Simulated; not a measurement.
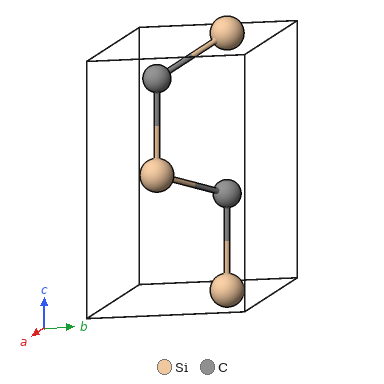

System: SiC, space group P6_3mc (No. 186). The picture shows the cell.

Starting cell:
```yaml
crystal:
  lattice:
    - [3.07520, 0.00000, 0.00000]
    - [-1.53760, 2.66320, 0.00000]
    - [0.00000, 0.00000, 5.04817]
  atoms:
    - { symbol: Si, position: [0.33333, 0.66667, 0.00460] }
    - { symbol: Si, position: [0.66667, 0.33333, 0.50460] }
    - { symbol: C, position: [0.33333, 0.66667, 0.38040] }
    - { symbol: C, position: [0.66667, 0.33333, 0.88040] }
```

How it was computed, with an electronic-structure code: homogeneous strain of a crystal along one Voigt pattern with engineering shear, fractional coordinates fixed, by plane-wave density functional theory with PAW datasets, free energies less that of the undisturbed cell; scalar-relativistic. Level: r2SCAN, no spin polarisation.

- wave cutoff: 500 eV
- k mesh: 12×12×6
- occupations: Gaussian
- smearing width: 0.05 eV
- k shift: (0, 0, 0) (mesh steps)
- start: relaxed
- strain pattern: (0, 0, 0, 0, 1, 0) (xx yy zz yz xz xy with engineering shear)

The points at strain −0.015, −0.005, 0.01 and 0.02 follow from computed ones by symmetry.

What does the calculation give for the energy change against strain? The strain takes the values −0.0200, −0.0150, −0.0100, −0.0050, 0.0000, 0.0050, 0.0100, 0.0150, 0.0175, 0.0200.

The energy change is 2.28 meV/atom at strain −0.0200 and 2.28 meV/atom at 0.0200; the lowest computed point is at strain 0.0000 (0.00 meV/atom).

```json
{"strain": "-0.0200", "energy change (meV/atom)": "2.28"}
{"strain": "-0.0150", "energy change (meV/atom)": "1.28"}
{"strain": "-0.0100", "energy change (meV/atom)": "0.57"}
{"strain": "-0.0050", "energy change (meV/atom)": "0.14"}
{"strain": "0.0000", "energy change (meV/atom)": "0.00"}
{"strain": "0.0050", "energy change (meV/atom)": "0.14"}
{"strain": "0.0100", "energy change (meV/atom)": "0.57"}
{"strain": "0.0150", "energy change (meV/atom)": "1.28"}
{"strain": "0.0175", "energy change (meV/atom)": "1.74"}
{"strain": "0.0200", "energy change (meV/atom)": "2.28"}
```

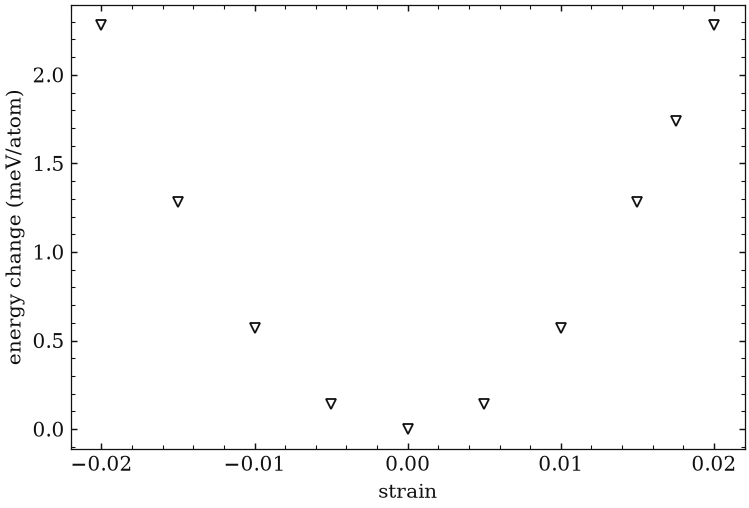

Run times: 6 of the runs behind this (r2SCAN single point; inputs of 4 atoms) took 16 to 45 s of wall time each (median 42 s), on one thread of Intel Xeon at 2.5 GHz (Skylake/Cascade Lake). Launch command: `dft run input.yaml --threads 1 --pin off --max-ram 2560MiB --backend cpu --events-out ev --progress --plain --runs-dir out`. The hosts were shared with other jobs. The program was a development build.
